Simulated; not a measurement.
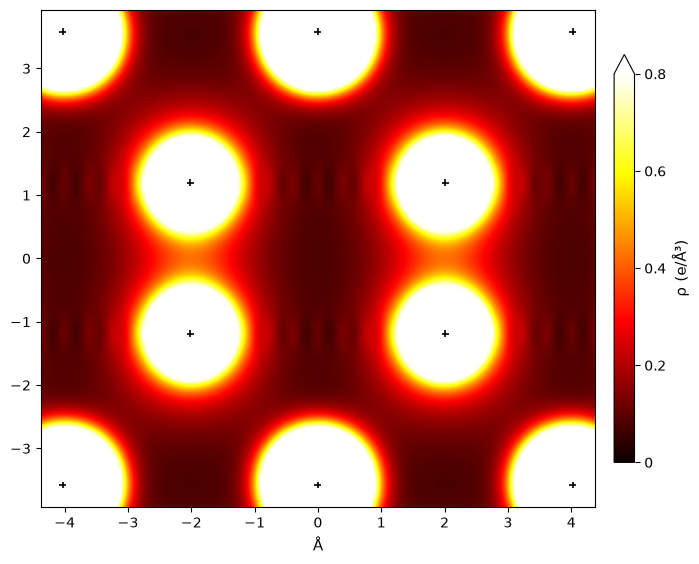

The valence pseudo-density on a plane through atoms (crosses mark nuclei in the plane).

Level of theory: Kohn-Sham DFT of a periodic cell, PBE, built-in PAW.

Candidates:
A. LiHF₂, a = 2.93 Å, b = 2.93 Å, c = 13.10 Å, α = 90.00°, β = 90.00°, γ = 120.00°. Space group R-3m; a structure from a database of computed crystals, not necessarily the ambient phase; computed pressure about 5 GPa in this cell.
B. SiC, a = 3.08 Å, b = 3.08 Å, c = 5.05 Å, α = 90.00°, β = 90.00°, γ = 120.00°. Space group P6₃mc; not relaxed (largest force 0.8 eV/Å); computed pressure about 4 GPa in this cell.
C. YGa₂, a = 4.13 Å, b = 4.13 Å, c = 4.03 Å, α = 90.00°, β = 90.00°, γ = 120.00°. Space group P6/mmm; computed pressure about 6 GPa in this cell.

Question: Which system is this?

Answer: Candidate C: YGa₂ on the (110) plane of the conventional cell, which holds Y and Ga. Ga–Ga (2.39 Å): ρ is about 0.43 e/Å³ halfway. Y–Ga (3.12 Å): ρ at the midpoint is about 0.15 e/Å³.

Run times: 3 timed runs behind this (PBE single point; inputs of 3 to 4 atoms) took 1.8 to 2.6 s of wall time each, on 1 to 2 threads of various Arm Neoverse and Intel Xeon processors. The hosts were shared, and the program was a development build.
